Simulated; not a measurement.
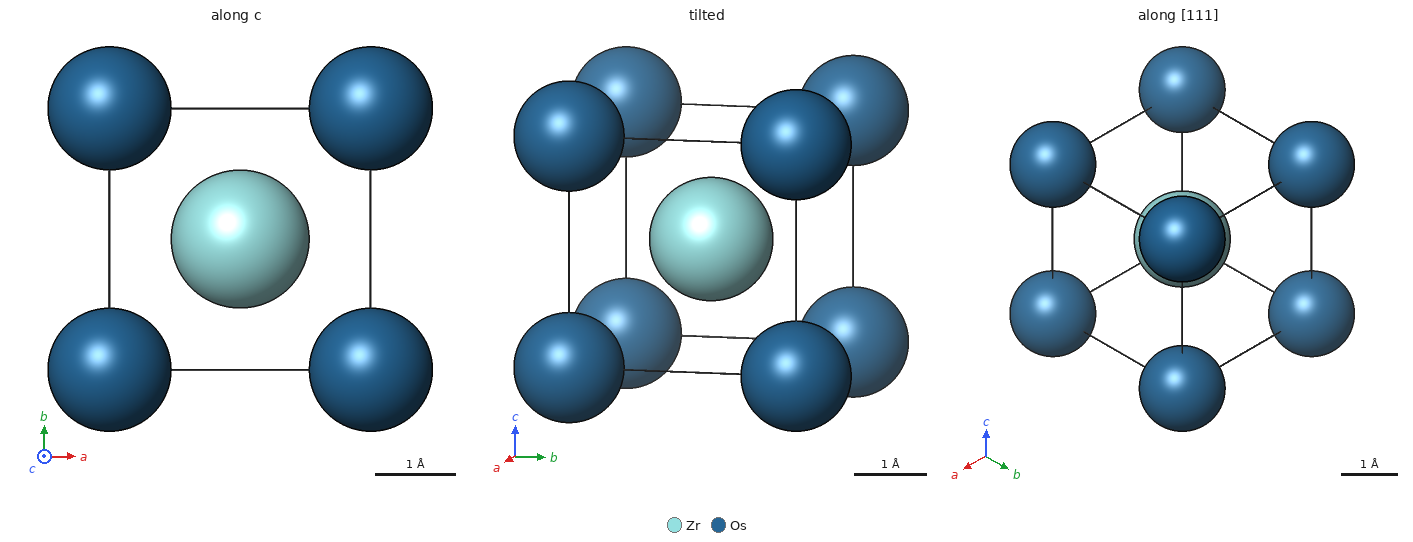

The crystal in a spheres-only representation, seen along the c axis, slightly off an axis and along [111]. The conventional unit cell is drawn as a box.

Lattice: a = 3.28 Å, b = 3.28 Å, c = 3.28 Å, α = 90.00°, β = 90.00°, γ = 90.00°.

What composition does the cell have?

ZrOs. The cell holds 1 Zr, 1 Os, counting shared atoms by their share.

Which of the 230 space groups is it?

Pm-3m (No. 221), with Zr on 1b and Os on 1a.

What is the name of this structure type?

Caesium chloride (CsCl, B2) type.

The structure was taken from a structure as deposited in the Crystallography Open Database, with elements exchanged, so it need not be a known form of the compound. The geometry comes from a coarse first relaxation with the program, DFT PBE, scalar-relativistic, plane waves, PAW.

Cost: the PBE cell relaxation behind this (2 atoms in its input) needed 5.5 s (wall time) on one thread (processor not recorded). The program was a development build.
